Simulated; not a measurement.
## Run report: SnS2, single-point calculation

System: SnS2 (3 atoms in the cell).
Method: DFT, HSE06, plane waves, PAW, no spin polarisation (unnamed code).

The structure derives from an entry of the Crystallography Open Database. The geometry comes from this level: r2scan-rvv10. Figures and captions count atoms from 1; the log counts them from 0 in places.

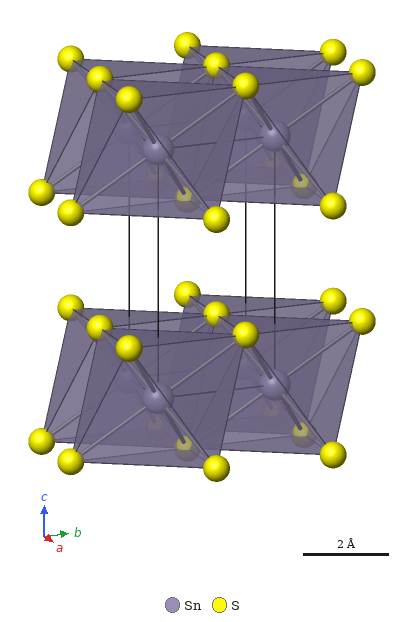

The structure as given in the input (polyhedral view of the cell of the calculation, seen slightly off an axis; polyhedra are completed across the faces of the cell).

The input
```yaml
crystal:
  lattice:
    - [3.6607574624, 0.0, 0.0]
    - [-1.8303787312, 3.1703089595, 0.0]
    - [0.0, 0.0, 5.9618049176]
  atoms:
    - { symbol: Sn, position: [0.0, 0.0, 0.0] }
    - { symbol: S, position: [0.3333333333, 0.6666666667, 0.2455903383] }
    - { symbol: S, position: [0.6666666667, 0.3333333333, 0.7544096617] }
kpoints:
  mp_grid: { grid: [6, 6, 2] }
  band_path:
    path:
      - [0.0, 0.0, 0.0]
      - [0.5, 0.0, 0.0]
      - [0.3333333333, 0.3333333333, 0.0]
      - [0.0, 0.0, 0.5]
      - [0.5, 0.0, 0.5]
      - [0.3333333333, 0.3333333333, 0.5]
      - [-0.078125, 0.15625, 0.0]
      - [0.0, 0.463542, 0.322917]
      - [0.0, -0.5, 0.25]
    npoints: 1
hamiltonian:
  xc: hse06
scf:
  occupations: { method: fixed }
  n_extra_bands: 4
output:
  forces: true
  stress: true
  eigenvalues: true
```

Launch command:
```bash
dft run input.yaml --threads 4 --pin off --max-ram 5529MiB --backend cpu --events-out ev --progress --plain --runs-dir out
```

Output
```
Warning: output.stress: scf.convergence.dr2_threshold = 1e-7 eV (the SCF's general default) is looser than the 3e-10 eV advised for a printed stress (1e-10 eV for each atom of the cell: 3). What an SCF threshold leaves in a stress goes as its square root, and in the free energy as the threshold itself, and one threshold admits the most on a small cell: of the crystals measured, under no hybrid functional and no lock of the moments, on runs that ended without the residual-converged pass, on stresses that held no estimate of that error, the worst erred by over 100 MPa in a component at 1e-7 eV an atom and by under 5 at 1e-10. Set scf.convergence.dr2_threshold to 3e-10 eV or tighter. The threshold is an SCF's pass mark: one that does not reach it within its budget of iterations ends unconverged, or closes short of it on a stop that the run arms, and scf.convergence.dr2_threshold's page says what that costs each kind of run
Warning: output.stress: scf.exx.energy_threshold = 1e-6 eV is looser than the 3e-8 eV advised for a stress under a hybrid functional (1e-8 eV for each atom of the cell: 3). Every SCF of the exchange loop can meet its threshold on dr2 while the loop round them stops early: no threshold on dr2 bounds what that leaves in the stress. Set scf.exx.energy_threshold to 3e-8 eV or tighter. The threshold is the loop's pass mark: a loop that does not reach it within its budget of cycles ends unconverged, and scf.exx.energy_threshold's page has the law
scf.n_extra_bands = 4 over 13 filled bands (N_el = 26.0): the run solves 17 bands
Engine: dft, aarch64-unknown-linux-gnu
Pseudopotentials: kind: paw
Pseudopotential: Sn, paw, valence charge 14, recommended cutoff 420 eV (normal), Sn.paw
Pseudopotential: S, paw, valence charge 6, recommended cutoff 420 eV (normal), S.paw
Functional definition: HSE06
  parameter a = 0.25
  parameter omega = 0.11/bohr
  exchange = pbe_x - a*pbe_x_sr(omega) + a*exact_x_sr(omega)
  correlation = pbe_c
davidson cushion auto → on  (no smearing: the cushion is to keep the highest requested band from converging to the state above it; pin scf.eigensolver.cushion to override)
Crystal: 3 atoms, lattice volume = 69.191 Å³
Basis set: ecut = 420 eV, 1327 PW (Γ), exchange–correlation on 50×50×80 points (8 copies of the dense FFT grid, shifted against one another)
Bands: 17, of which v1, the nominal top of the filled ones, is band 13 counted from 1 (12 counted from 0)
Symmetry: 12 space group operations
Space group: P-3m1 (ITA 164), of the structure as read, at distance tolerance 4.1e-5 Å
k-points: 14 of 72
Non-local potential: Sn, projectors of the file, l = 0: 2, l = 1: 2, l = 2: 2, l = 3: 2
Non-local potential: S, projectors of the file, l = 0: 2, l = 1: 2, l = 2: 2
PAW form: soft (Blöchl's): semilocal exchange-correlation on the pseudo side does not see the compensation charge
PAW frozen core: Sn, regenerated for the run's functional, and the local potential with it (the file was generated under x = pbe(κ = 0.804, μ = 0.2195149727645171), c = pbe(β = 0.06672455060314922))
PAW frozen core: S, regenerated for the run's functional, and the local potential with it (the file was generated under x = pbe(κ = 0.804, μ = 0.2195149727645171), c = pbe(β = 0.06672455060314922))
PAW one-centre angular grid: Sn, 590 points (default); XC on 64 Gauss nodes
PAW one-centre angular grid: S, 110 points (default); XC on 64 Gauss nodes
Initial density: superposition of atomic densities (neutral atoms: chi_scale 0, normalization atom), corrected by the library's trained network
Initial wavefunctions: pseudopotential atomic-orbital guess
Functional: x = pbe(κ = 0.804, μ = 0.2195149727645171), c = pbe(β = 0.06672455060314922), warm-up for x = pbe(κ = 0.804, μ = 0.2195149727645171) + 0.25 (exact − pbe) at short range (hse, ω = 0.20786987370883472 Å⁻¹), c = pbe(β = 0.06672455060314922); HSE06 as pw.x's `hse` composes it (authors' and Libxc's form: `xc: wpbeh`)
SCF iter   1: F=—  HF=-7829.426800 eV  |F-HF|=—  |Δ(HF+E_count)|=         —  Δρ=1.32e-3  dr2=1.12e-3  ethr=1.77e-3  ⟨swp⟩=7.9  Hψ=1128  notcnv=0
preconditioner: auto → none  [insulator: Δε(μ)=1.518 eV  Ē_g=16.070 eV  n_scr=22 (ndim 8)  ℏωp=22.8 eV  f_vac=0.027]
SCF iter   2: F=—  HF=-7829.427359 eV  |F-HF|=—  |Δ(HF+E_count)|=   5.59e-4  Δρ=6.10e-4  dr2=2.72e-4  ethr=4.30e-6  ⟨swp⟩=5.9  Hψ=953  notcnv=0  defer=2
SCF iter   3: F=-7829.427462 eV  HF=-7829.427434 eV  |F-HF|=2.83e-5  |Δ(HF+E_count)|=   7.48e-5  Δρ=3.70e-4  dr2=7.60e-5  ethr=1.05e-6  ⟨swp⟩=4.1  Hψ=688  notcnv=0
SCF 1 stopped early in 3 iterations: F = -7829.427462 eV  dr2 = 7.60e-5
  greatest PAW one-centre occupation: 0.993 electrons in one spin orbital (limit 2), on the Sn atom at site 0 (counted from 0), in its partial waves of l = 2
Initial density: handed on by an earlier stage of this run
Initial wavefunctions: those handed on with the density
Functional: x = pbe(κ = 0.804, μ = 0.2195149727645171) + 0.25 (exact − pbe) at short range (hse, ω = 0.20786987370883472 Å⁻¹), c = pbe(β = 0.06672455060314922); HSE06 as pw.x's `hse` composes it (authors' and Libxc's form: `xc: wpbeh`)
Exchange kernel: α = 0.2500, screened, ω = 0.2079 Å⁻¹, Wigner–Seitz truncation, v(0) = 1022.0160 eV·Å³, q-mesh 6×6×2, nearest image of the exchange supercell L = 11.92 Å, pair-density grid 15×15×25, without the augmentation charges, whose exchange is taken in its separable form by FFT convolution over the k-point mesh (sized by the pseudopotential files, 24×24×40 at the most), smooth part of the exact exchange by density-matrix convolution
Frozen-core exchange: fock
SCF iter   1: F=—  HF=-7834.664742 eV  |F-HF|=—  |Δ(HF+E_count)|=         —  Δρ=6.14e-3  dr2=1.80e-2  ethr=2.92e-6  ⟨swp⟩=7.5  Hψ=1270  notcnv=0
preconditioner: auto → none  [insulator: Δε(μ)=2.395 eV  Ē_g=18.120 eV  n_scr=22 (ndim 8)  ℏωp=22.8 eV  f_vac=0.027]
SCF iter   2: F=—  HF=-7834.660316 eV  |F-HF|=—  |Δ(HF+E_count)|=   4.43e-3  Δρ=2.70e-3  dr2=4.32e-3  ethr=2.92e-6  ⟨swp⟩=4.9  Hψ=914  notcnv=0
SCF iter   3: F=—  HF=-7834.669065 eV  |F-HF|=—  |Δ(HF+E_count)|=   8.75e-3  Δρ=1.70e-3  dr2=2.37e-3  ethr=2.92e-6  ⟨swp⟩=5.0  Hψ=873  notcnv=0
iter 4 solved again at ethr=4.01e-8 eV; its pass at ethr=2.92e-6 eV (dr2=1.04e-5 eV) is discarded
SCF iter   4: F=—  HF=-7834.668416 eV  |F-HF|=—  |Δ(HF+E_count)|=   6.49e-4  Δρ=1.55e-4  dr2=4.30e-5  ethr=4.01e-8  ⟨swp⟩=3.6  Hψ=1366  notcnv=0
SCF iter   5: F=—  HF=-7834.668610 eV  |F-HF|=—  |Δ(HF+E_count)|=   1.94e-4  Δρ=1.75e-4  dr2=3.96e-5  ethr=4.01e-8  ⟨swp⟩=5.1  Hψ=882  notcnv=0
SCF iter   6: F=-7834.668597 eV  HF=-7834.668599 eV  |F-HF|=2.00e-6  |Δ(HF+E_count)|=   1.04e-5  Δρ=3.35e-5  dr2=4.06e-6  ethr=4.01e-8  ⟨swp⟩=4.4  Hψ=779  notcnv=0
SCF 2 stopped early in 6 iterations: F = -7834.668597 eV  dr2 = 4.06e-6
  Residual-converged pass: ⟨swp⟩=4.0  Hψ=724  notcnv=0  max |occ|·‖R‖ = 6.5e-6 eV (tolerance 6.7e-6 eV)  dr2=4.07e-6  dr2_onsite=5.01e-8  max |Δocc| = 0.0e0
hybrid outer 1: dexx = +1.036e-2 eV, tail = 4.69e-5 eV
Exchange kernel: α = 0.2500, screened, ω = 0.2079 Å⁻¹, Wigner–Seitz truncation, v(0) = 1022.0160 eV·Å³, q-mesh 6×6×2, nearest image of the exchange supercell L = 11.92 Å, pair-density grid 15×15×25, without the augmentation charges, whose exchange is taken in its separable form by FFT convolution over the k-point mesh (sized by the pseudopotential files, 24×24×40 at the most), smooth part of the exact exchange by density-matrix convolution
Frozen-core exchange: fock
SCF iter   1: F=—  HF=-7834.668409 eV  |F-HF|=—  |Δ(HF+E_count)|=         —  Δρ=1.92e-5  dr2=2.82e-7  ethr=9.02e-7  ⟨swp⟩=3.4  Hψ=565  notcnv=0
preconditioner: auto → none  [insulator: Δε(μ)=2.418 eV  Ē_g=18.162 eV  n_scr=22 (ndim 8)  ℏωp=22.8 eV  f_vac=0.027]
SCF iter   2: F=—  HF=-7834.668410 eV  |F-HF|=—  |Δ(HF+E_count)|=   8.55e-7  Δρ=1.50e-5  dr2=1.31e-7  ethr=9.06e-10  ⟨swp⟩=5.9  Hψ=1059  notcnv=0  defer=11
SCF iter   3: F=—  HF=-7834.668410 eV  |F-HF|=—  |Δ(HF+E_count)|=   3.05e-8  Δρ=5.71e-6  dr2=9.97e-9  ethr=4.73e-10  ⟨swp⟩=3.9  Hψ=637  notcnv=0
SCF iter   4: F=—  HF=-7834.668410 eV  |F-HF|=—  |Δ(HF+E_count)|=   3.15e-8  Δρ=1.66e-6  dr2=3.48e-9  ethr=2.71e-11  ⟨swp⟩=5.3  Hψ=867  notcnv=0
SCF iter   5: F=-7834.668410 eV  HF=-7834.668410 eV  |F-HF|=1.91e-11  |Δ(HF+E_count)|=   1.14e-9  Δρ=1.69e-7  dr2=5.51e-11  ethr=1.29e-11  ⟨swp⟩=3.6  Hψ=648  notcnv=0
SCF 3 converged in 5 iterations: F = -7834.668410 eV  dr2 = 5.51e-11
  Residual-converged pass: ⟨swp⟩=3.0  Hψ=643  notcnv=0  max |occ|·‖R‖ = 5.4e-7 eV (tolerance 5.4e-7 eV)  dr2=6.05e-11  dr2_onsite=2.66e-12  max |Δocc| = 0.0e0
```

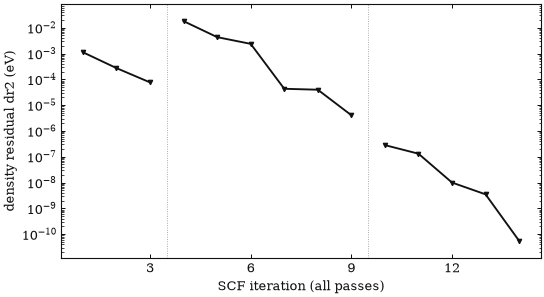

Convergence of the self-consistent field: density residual dr2 against the SCF iteration. The run starts with a semilocal functional; after that each stretch between dotted lines is one SCF of the hybrid functional between two exact rebuilds of the exchange operator by the outer loop. Early passes are stopped at a loose threshold. The passes take 3, 6 and 5 iterations.

```
hybrid outer 2: dexx = +3.818e-7 eV, tail = 6.74e-9 eV, Δε = 2.29e-3 eV (about 4.98e-5 eV left of the loop's levels), ΔF = 8.24e-4 eV/Å (tail 2.54e-4)
the search or the solves at the SCF's close seem to have found levels that the self-consistency loop had missed (the run counts 1). By its estimate they hold under 1e-12 electrons; where the run keeps them, the occupations were computed again with them
NSCF: frozen V_eff on 9 k-points
hybrid SCF converged: 2 outer / 11 inner (+3 warm-up), last move |dexx| = 3.82e-7 eV, tail = 6.74e-9 eV
Stability not checked: this state was not tested for a lower state beside it, because the functional holds exact exchange (a hybrid, or Hartree-Fock), whose exchange loop this test does not read (fock_operator; see scf.lower_state_search)
Free energy (F): -7834.668410 eV
Frozen-core exchange: fock
Harris-Foulkes:  -7834.668410 eV  (|F-HF|=1.91e-11)
Internal energy: -7834.668410 eV  (E = F + TS)
E sigma→0 (E₀):  -7834.668410 eV
Fermi energy:    5.573662 eV
--- Per-component energies (eV) ---
  E_band       = -167.851330
  E_kinetic    = 399.437850
  E_local      = -1631.233371  (includes V_loc(G=0)·N_el)
  E_nonlocal   = 26.012274
  E_hartree    = 862.693611
  E_xc         = -454.543858
  E_vxc        = -215.417328  (∫ρ·V_xc dr)
  E_exx        = -59.131125  (= α·E_x^exact, valence–valence)
  E_paw        = -5410.678526  (= ΣΔE_a)
  E_vpaw       = -353.775367  (= ΣTr[D̂ρ^β])
  E_aug_tail   = 0.000002  (compensation charges beyond the density's cutoff)
  E_ewald      = -1567.297443
  E_core_change = 0.072176  (= ΣΔE_core)
  E_smearing   = -0.000000  (= −TS)
  E_closure    = 0.000001  (closes the sum)
  Σ components = -7834.668410   (vs F -7834.668410, Δ=9.09e-13)
--- Forces (eV/Å), atoms counted from 1 ---
  atom   1  Sn     0.00000000    -0.00000000     0.00000000
  atom   2  S      0.00000000     0.00000000    -0.25534319
  atom   3  S      0.00000000    -0.00000000     0.25534319
  max |Σ_I F_I| component: 7.40e-32 eV/Å
--- Stress (GPa, compression-positive) ---
       -0.101012      -0.000000       0.000000
       -0.000000      -0.101012       0.000000
        0.000000       0.000000      -0.139832
  P = ⅓ Tr σ = -0.1140 GPa (-1.140 kbar)
--- Band table (eV; the first three rows and the last of 14) ---
  k-point 0: bands = ["-17.2507", "-17.2507", "-17.1809", "-17.1568", "-17.1568", "-9.4653", "-7.2903", "-0.3294", "4.9564", "4.9564", "5.3019", "5.3019", "5.5737", "8.5020", "10.2227", "12.1439", "12.1439"]
  k-point 1: bands = ["-17.2507", "-17.2507", "-17.1807", "-17.1568", "-17.1568", "-9.3034", "-7.6344", "0.7738", "3.6657", "4.8767", "4.8767", "5.4230", "5.4230", "9.6283", "10.2956", "11.8979", "11.8979"]
  k-point 2: bands = ["-17.2715", "-17.2391", "-17.1717", "-17.1616", "-17.1521", "-9.1340", "-7.0702", "-0.2673", "2.9887", "4.1475", "4.2273", "5.5382", "5.5403", "9.4722", "11.1011", "12.2138", "12.6965"]
  k-point 13: bands = ["-17.2829", "-17.2829", "-17.1515", "-17.1515", "-17.1293", "-6.8111", "-6.8111", "-1.9257", "1.2934", "1.2934", "1.8488", "5.2427", "5.2427", "9.6960", "12.1607", "12.1607", "14.0295"]
```

File bands.tsv
```
# k_distance	band_0	band_1	band_2	band_3	band_4	band_5	band_6	band_7	band_8	band_9	band_10	band_11	band_12	band_13	band_14	band_15	band_16
# fermi_ev = 5.573662
# lock_threshold_ev = 1e-6
# [0, 0, 0] at k_distance = 0.000000
# [0.5, 0, 0] at k_distance = 0.990942
# [0.3333333333, 0.3333333333, 0] at k_distance = 1.563063
# [0, 0, 0.5] at k_distance = 2.822812
# [0.5, 0, 0.5] at k_distance = 3.813754
# [0.3333333333, 0.3333333333, 0.5] at k_distance = 4.385875
# [-0.078125, 0.15625, 0] at k_distance = 5.548641
# [0, 0.463542, 0.322917] at k_distance = 6.326454
# [0, -0.5, 0.25] at k_distance = 8.237628
# levels_relative_to = fermi_ev
# free_energy_ev = -7834.668410
# largest_residual_norms_ev = 5.501e-4 1.202e-4 1.289e-4 1.679e-4 1.573e-4 1.784e-4 2.280e-4 4.942e-4 9.001e-4 1.001e-3 6.475e-4 8.365e-4 8.076e-4 9.074e-4 9.513e-4 1.069e-3 8.924e-4
0.000000	-22.824327	-22.824327	-22.754513	-22.730421	-22.730421	-15.038975	-12.863929	-5.903106	-0.617240	-0.617240	-0.271727	-0.271727	0.000000	2.928296	4.648994	6.570234	6.570234
0.990942	-22.913497	-22.796404	-22.764655	-22.697073	-22.692423	-13.001504	-12.288830	-7.265996	-4.653442	-2.808898	-2.666422	-0.913309	-0.221054	2.581968	5.564417	7.071708	7.419861
1.563063	-22.856402	-22.856402	-22.725147	-22.725147	-22.703108	-12.401895	-12.401895	-7.580662	-3.782464	-3.782464	-3.382500	-1.331045	-1.331045	3.111647	8.250402	8.250402	9.043188
2.822812	-22.824343	-22.824343	-22.754328	-22.730441	-22.730441	-14.877050	-13.208015	-4.799875	-1.907943	-0.696929	-0.696929	-0.150679	-0.150679	4.054669	4.721957	6.324286	6.324286
3.813754	-22.913761	-22.796430	-22.764732	-22.696909	-22.692417	-12.907909	-12.357571	-7.424084	-5.084778	-2.517978	-1.901619	-0.687945	-0.537319	2.418581	5.778842	6.753428	7.457819
4.385875	-22.856564	-22.856564	-22.725159	-22.725159	-22.702963	-12.384785	-12.384785	-7.499372	-4.280262	-4.280262	-3.724899	-0.330981	-0.330981	4.122359	6.587029	6.587029	8.455830
5.548641	-22.837520	-22.816925	-22.746738	-22.735805	-22.727271	-14.819254	-12.714127	-5.847078	-1.966775	-1.659946	-0.506448	-0.340869	0.021784	3.802838	5.587247	6.149437	7.030633
6.326454	-22.912479	-22.796510	-22.764336	-22.697691	-22.693216	-12.997192	-12.320958	-7.360165	-4.891069	-2.542988	-2.174259	-0.719510	-0.447225	2.338044	5.764845	7.390397	7.544617
8.237628	-22.913631	-22.796426	-22.764692	-22.696994	-22.692420	-12.957753	-12.320061	-7.349001	-4.883027	-2.596453	-2.420764	-0.672216	-0.377027	2.388334	5.651913	7.371476	7.764984
```

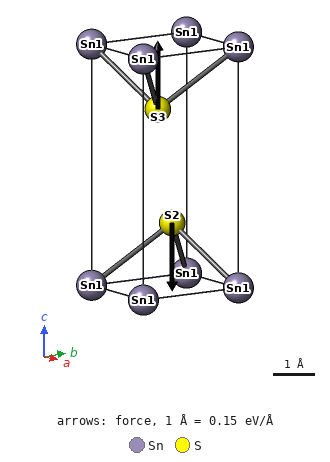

Forces on the atoms as black arrows (ball-and-stick view of the cell of the calculation, seen slightly off an axis; atoms are numbered from 1 in the order of the input). The largest act on S2, S3 (0.26 eV/Å). The geometry is not a stationary point of this energy.

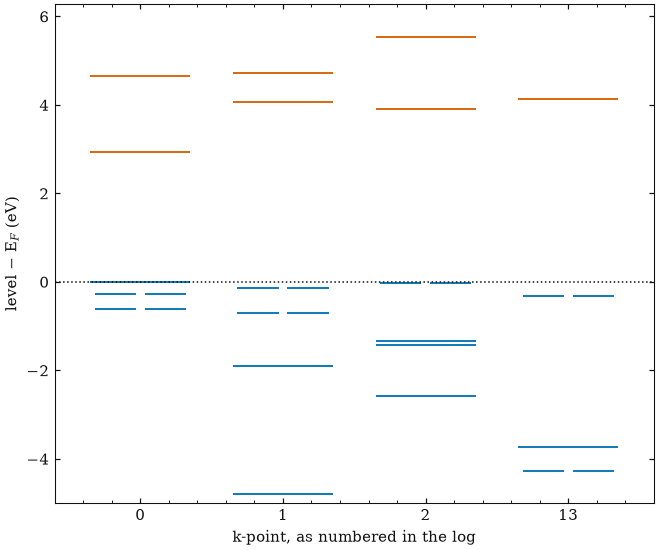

Kohn–Sham levels near the Fermi level (dotted) at the few k-points that the log prints; levels within 0.02 eV of each other stand side by side. Among these points the highest filled and lowest empty levels are 2.93 eV apart; the gap on the full mesh, 2.42 eV, has an edge at a point that isn't printed.

Results in brief

| quantity | value |
| --- | --- |
| outcome | converged |
| space group (tolerance 0.01 Å) | P-3m1 (164) |
| electrons treated | 26 |
| free energy | −7834.6684 eV |
| Fermi energy | 5.574 eV |
| gap on the k-point mesh | 2.42 eV |
| pressure | −0.11 GPa |
| largest force (length of the vector) | 0.255 eV/Å |
| hardware | 4 threads of Arm Neoverse V1, 24 GiB of memory available, shared host |
| wall time | 29 s (CPU time 1.7 min) |
| peak memory | 1 GiB |

Remarks

Warnings of the run: the exchange loop's threshold is looser than advised for the stress; the SCF threshold is looser than advised for the printed stress.
